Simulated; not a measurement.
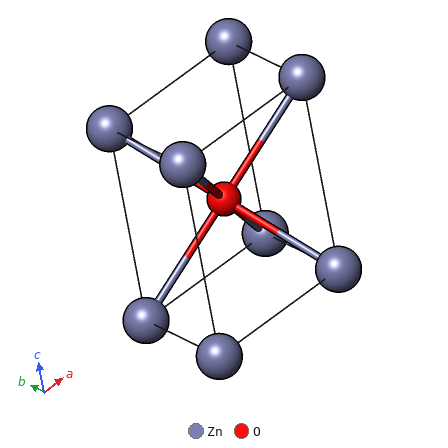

System: ZnO, space group Fm-3m (No. 225). The picture shows the cell.

The given structure:
```xyz
2
Lattice="0.0000 2.1694 2.1694 2.1694 0.0000 2.1694 2.1694 2.1694 0.0000" Properties=species:S:1:pos:R:3 pbc="T T T"
Zn    0.0000    0.0000    0.0000
O     2.1694    2.1694    2.1694
```

Method: deformation of a crystal at fixed volume, lengths along the axis scaled against those across it, fractional coordinates fixed, by plane-wave density functional theory with PAW datasets, free energies less that of the undisturbed cell, pressure positive in compression; scalar-relativistic. Level: LDA, no spin polarisation.

```csv
setting,value
wave cutoff,420 eV
k mesh,12×12×12
occupations,Gaussian
smearing width,0.05 eV
k shift,"(0, 0, 0) (mesh steps)"
start,as given
path,tetragonal
axis direction,"(0, 0, 1) (Cartesian unit vector)"
```

Predict the energy change, pressure and gap on the k mesh against relative axial ratio. The relative axial ratio takes the values 0.650, 0.707, 0.780, 0.850, 0.920, 0.960, 1.000, 1.050, 1.100, 1.200, 1.300, 1.414, 1.500.

The energy change is 582 meV/atom at relative axial ratio 0.650 and 261 meV/atom at 1.500; the lowest computed point is at relative axial ratio 1.000 (0 meV/atom), and no other minimum shows. The pressure goes from 46.3 GPa at relative axial ratio 0.650 to 24.8 GPa at 1.500, not monotonically, with a low of −15.0 GPa at 1.000, and changes sign near 0.79 and 1.28. The gap on the k mesh stays open and runs from 2.140 eV at relative axial ratio 0.650 to 0.214 eV at 1.500.

```tsv
axial ratio relative to the start	energy change (meV/atom)	pressure (GPa)	gap on the k mesh (eV)
0.650	582	46.3	2.140
0.707	261	20.9	1.522
0.780	87	1.7	0.932
0.850	27	-8.3	0.626
0.920	6	-13.3	0.555
0.960	1	-14.6	0.597
1.000	0	-15.0	0.684
1.050	2	-14.4	0.573
1.100	7	-12.8	0.491
1.200	30	-7.1	0.392
1.300	75	1.4	0.334
1.414	164	13.8	0.274
1.500	261	24.8	0.214
```

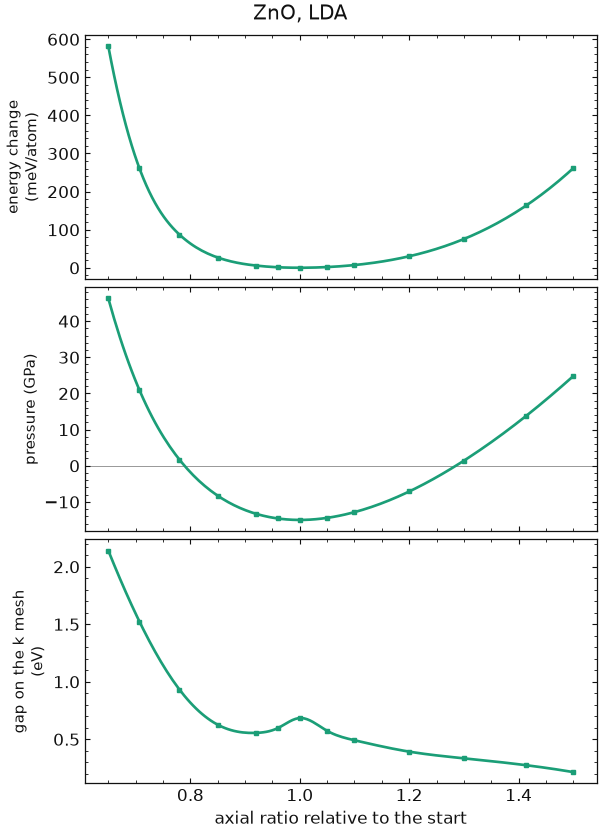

Caveats: reference crystal is not relaxed.

Cost: 13 of the runs behind this (LDA single point; inputs of 2 atoms) took 1.3 to 2.4 s of wall time each (median 2.3 s), on one thread (processor not recorded). The program was a development build.
